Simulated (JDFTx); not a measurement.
Consider GeAs.

```yaml
crystal:
  lattice:
    - [3.73319, 0.00000, 0.00000]
    - [0.00000, 3.73319, 0.00000]
    - [0.00000, 0.00000, 6.05807]
  atoms:
    - { symbol: As, position: [0.00000, 0.00000, 0.41595] }
    - { symbol: As, position: [0.50000, 0.50000, 0.91595] }
    - { symbol: Ge, position: [0.00000, 0.00000, 0.99805] }
    - { symbol: Ge, position: [0.50000, 0.50000, 0.49805] }
```

Space group I4mm; a structure from a database of computed crystals, not necessarily the ambient phase.

All numbers below come from Kohn-Sham DFT of a periodic cell, PBE, PseudoDojo-SR-PBE-0.5-standard in JDFTx 1.7.0 (patched build).

**Predict the electron localisation function between the atoms.**

Ge–As (2.53 Å): the ELF peaks at about 0.75 between the atoms.
Ge–As (2.69 Å): the ELF peaks at about 0.70 in the valence shell of As, 1.1 Å from its nucleus, and is about 0.65 at the midpoint.

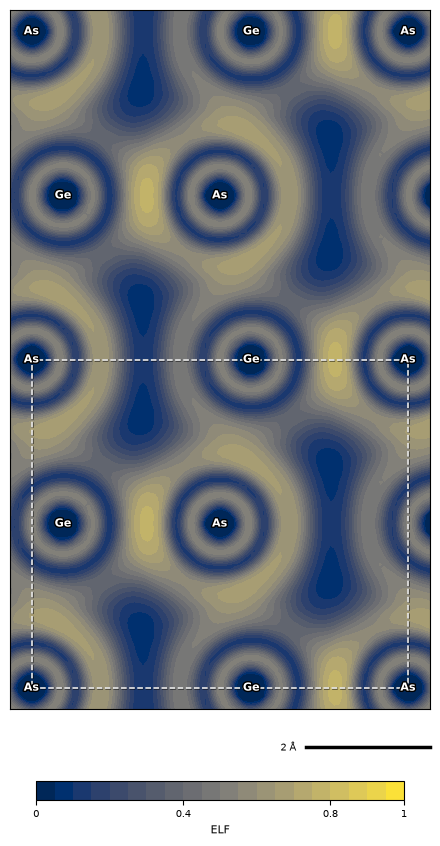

Computed electron localisation function on the (110) plane of the conventional cell. 

In a pseudopotential calculation such maps are meaningful between the atoms, not at the nuclei.

Timing: the PBE single point behind this (2 atoms in its input) took 9.4 min on one thread of Arm Neoverse V1. The command was `jdftx -c 1 -i GeAs.in -o GeAs.out`. The host was shared with other jobs.
